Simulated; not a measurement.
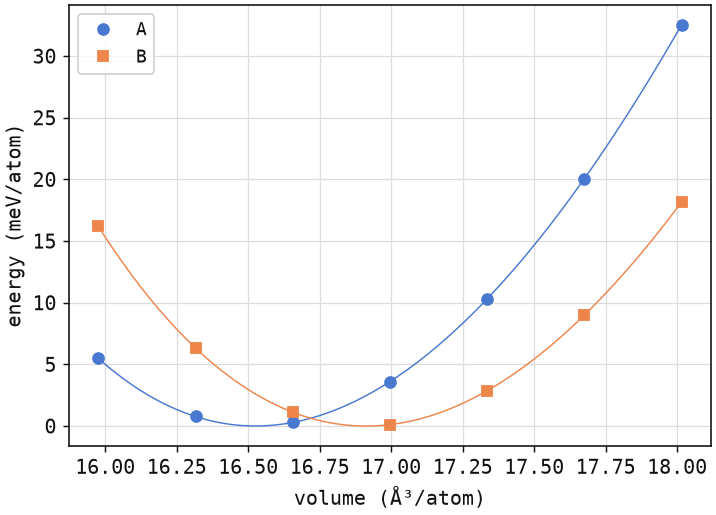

The figure compares two calculations of the energy against volume, each curve from its own zero. The first is for SrO, space group P6_3/mmc (No. 194).

The cell holds 4 atoms.

Computed with an electronic-structure code: all-electron LAPW DFT, no spin polarisation; energies at scaled volumes of the given cell, shape and fractions fixed, counted from the fit's minimum, third-order Birch-Murnaghan fit. Level: r2SCAN.

k mesh 9×9×5; occupations Fermi–Dirac; smearing width 0.05 eV; potentials all electron LAPW, scalar relativistic; program settings basis error eV/atom 0.002.

In the second, the level changes from r2SCAN to PBEsol.

> Which of A and B is the second calculation, and what did the change do?

A. The equilibrium volume falls from 16.91 to 16.52 Å³/atom (−2.3 %) and the bulk modulus hardly changes (90.5 and 90.6 GPa).

For both, limits of the calculation: shape and atomic fractions are frozen while scaling, which makes layered, chain and framework solids too stiff.

V0 and the bulk modulus come from third-order Birch–Murnaghan fits.

Wall times with 4 atoms in the input: PBEsol equation of state, 86 s; r2SCAN equation of state, 1.7 min. They ran on 2 threads of Intel Xeon at 2.7 GHz. The times give a sense of scale, and aren't a controlled comparison. The hosts were shared with other jobs. The program was a development build.
